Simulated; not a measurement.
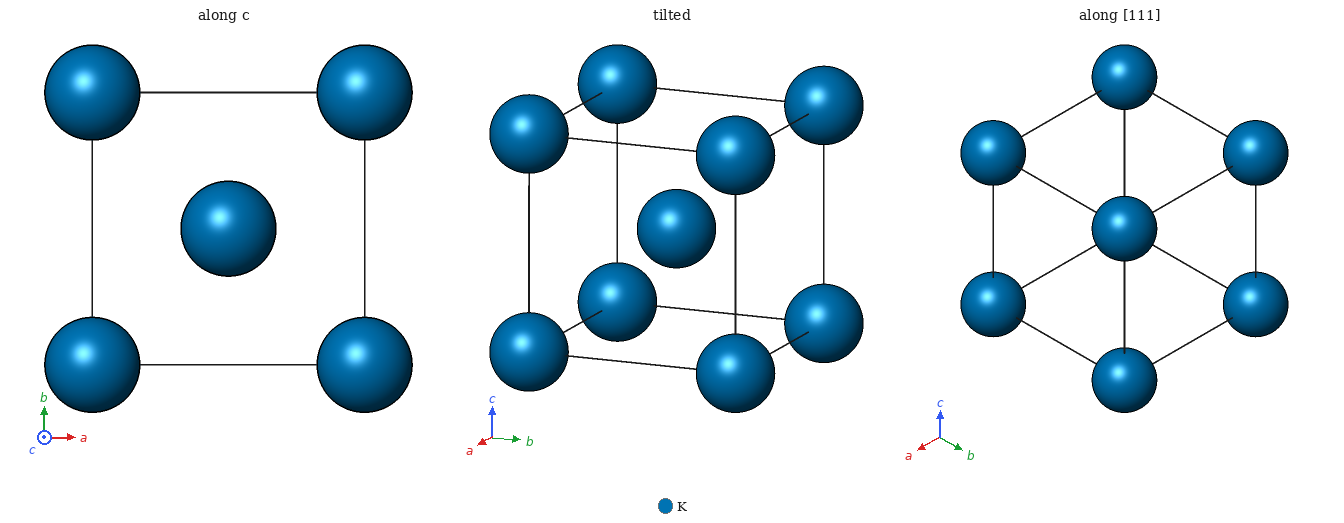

Spheres-only drawing of the structure, looking along the c axis, slightly off an axis and along [111]. The lines enclose the conventional unit cell; boundary atoms appear with their images.

Cell dimensions are a = 5.421 Å, b = 5.421 Å, c = 5.421 Å, α = 90.00°, β = 90.00°, γ = 90.00°.

> Determine the atoms per cell.

2 (potassium), counting shared atoms by their share.

> What lattice type does the structure have?

Body-centred cubic.

> Determine the space group.

Im-3m (No. 229), with K on 2a.

> Which textbook structure type do you recognise?

Body-centred cubic (W type).

Source of the structure: a measured structure from the Crystallography Open Database. Earlier steps of the study may have refined or changed the cell and positions. It was set up as input for a calculation with the program.

Run time: the PBE single point behind this lasted 0.05 s of wall time on one thread (processor not recorded). Command: `dft run input.yaml --threads 1 --pin off --max-ram 1331MiB --backend cpu --events-out ev --progress --plain --runs-dir out`. The program was a development build.
